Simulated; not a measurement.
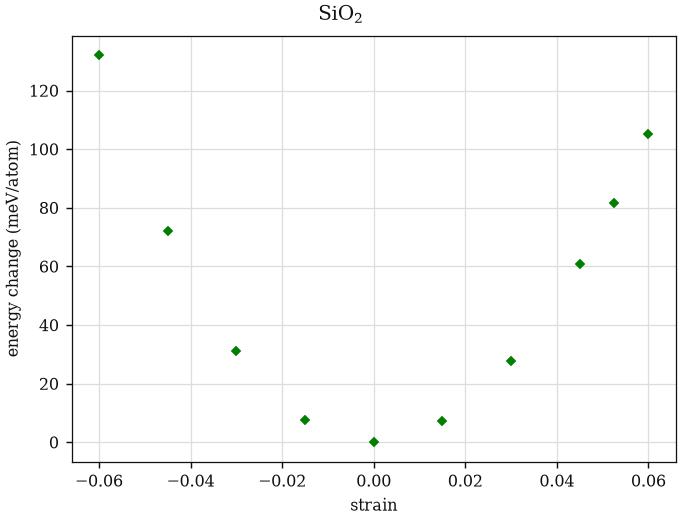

The figure shows the energy change against strain for SiO₂, space group P6_422 (No. 181).

Starting cell:
```
CELL_PARAMETERS angstrom
5.08022 0.00000 0.00000
-2.54011 4.39960 0.00000
0.00000 0.00000 5.55837
ATOMIC_POSITIONS crystal
Si 0.00000 0.50000 0.33333
Si 0.50000 0.50000 0.66667
Si 0.50000 0.00000 0.00000
O 0.58451 0.79225 0.83333
O 0.79225 0.58451 0.50000
O 0.79225 0.20775 0.16667
O 0.41549 0.20775 0.83333
O 0.20775 0.41549 0.50000
O 0.20775 0.79225 0.16667
```

Method: homogeneous strain of a crystal along one Voigt pattern with engineering shear, fractional coordinates fixed, by plane-wave density functional theory with PAW datasets, free energies less that of the undisturbed cell, pressure positive in compression; scalar-relativistic. Level: PBEsol, no spin polarisation.

wave cutoff 420 eV; k mesh 6×6×4; occupations Gaussian; smearing width 0.05 eV; k shift (0, 0, 0) (mesh steps); start relaxed; strain pattern (1, 1, 0, 0, 0, 0) (xx yy zz yz xz xy with engineering shear).

From this curve and the settings, what does the calculation give for the tensile stress summed over the strain pattern, pressure and gap on the k mesh at the same points?

The tensile stress summed over the strain pattern rises from −57.5 GPa at strain −0.0600 to 36.2 GPa at 0.0600, and changes sign near 0.000. The pressure falls from 27.9 GPa at strain −0.0600 to −16.6 GPa at 0.0600, and changes sign near 0.000. The gap on the k mesh stays open and runs from 5.983 eV at strain −0.0600 to 4.634 eV at 0.0600.

```csv
strain,tensile stress summed over the strain pattern (GPa),pressure (GPa),gap on the k mesh (eV)
-0.0600,-57.5,27.9,5.983
-0.0450,-40.7,19.6,5.913
-0.0300,-25.6,12.2,5.820
-0.0150,-12.1,5.7,5.700
0.0000,0.0,0.0,5.553
0.0150,10.8,-5.0,5.364
0.0300,20.3,-9.4,5.147
0.0450,28.8,-13.3,4.902
0.0525,32.6,-15.0,4.771
0.0600,36.2,-16.6,4.634
```

Timing: 10 of the runs behind this (PBEsol single point; inputs of 9 atoms) needed 2.6 to 3.8 s of wall time each (median 2.9 s), on 2 threads of Intel Xeon at 2.6 GHz (Ice Lake). Launch command: `dft run input.yaml --threads 2 --pin off --max-ram 5120MiB --backend cpu --events-out ev --progress --plain --runs-dir out`. The hosts were shared with other jobs. The program was a development build.
